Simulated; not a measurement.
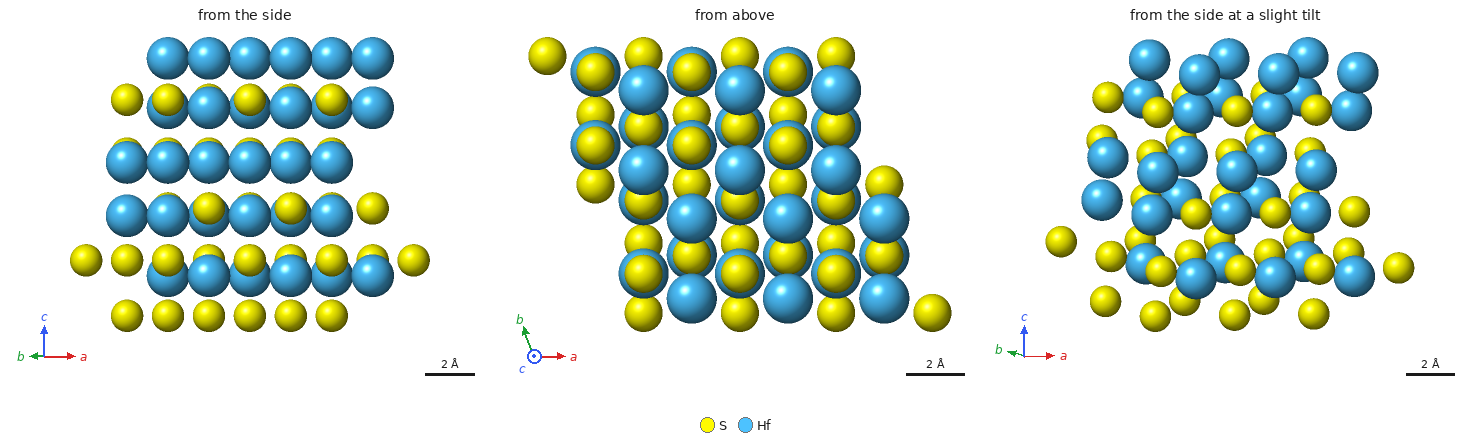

A spheres-only picture of a periodic slab, seen from the side, from above and from the side at a slight tilt. The surface normal points up in side views; the vacuum is left out. 3×2 cells are drawn in the plane, with atoms at the edges repeated.

The cell holds 5 Hf, 5 S. The slab was cut from bulk HfS (P-6m2).

Q: What is exposed at the top and at the bottom?

A: The top face ends in Hf, the bottom face in S. The faces differ, so the slab can carry a dipole.

Q: How far apart are the outermost atoms along the normal?

A: About 11 Å from the lowest to the highest atom.

Q: Along which plane was the crystal cut?

A: (1 0 1).

Setup: unnamed code, DFT PBEsol, scalar-relativistic, plane waves, PAW; a cutoff energy of 420 eV, Brillouin-zone sampling on an 11×8×1 mesh, Gaussian smearing of 0.1 eV, no spin polarisation.

Q: How large is the work function at the top and at the bottom?

A: 3.44 eV at the top and 5.84 eV at the bottom.

The initial geometry was a structure based on an entry of the Materials Project, from which, or from its relaxed cell, a slab was cut. The atoms were relaxed in a fixed cell with the program, DFT PBEsol, scalar-relativistic, plane waves, PAW.

Cost: the PBEsol relaxation behind this (10 atoms in its input) needed 20 min of wall time on one thread of virtual AMD Turin (Zen 5), with a peak memory of 1.5 GiB. The command was `dft run input.yaml --threads 1 --pin off --max-ram 2560MiB --backend cpu --events-out ev --progress --plain --runs-dir out`. The host was shared, and the program was a development build.
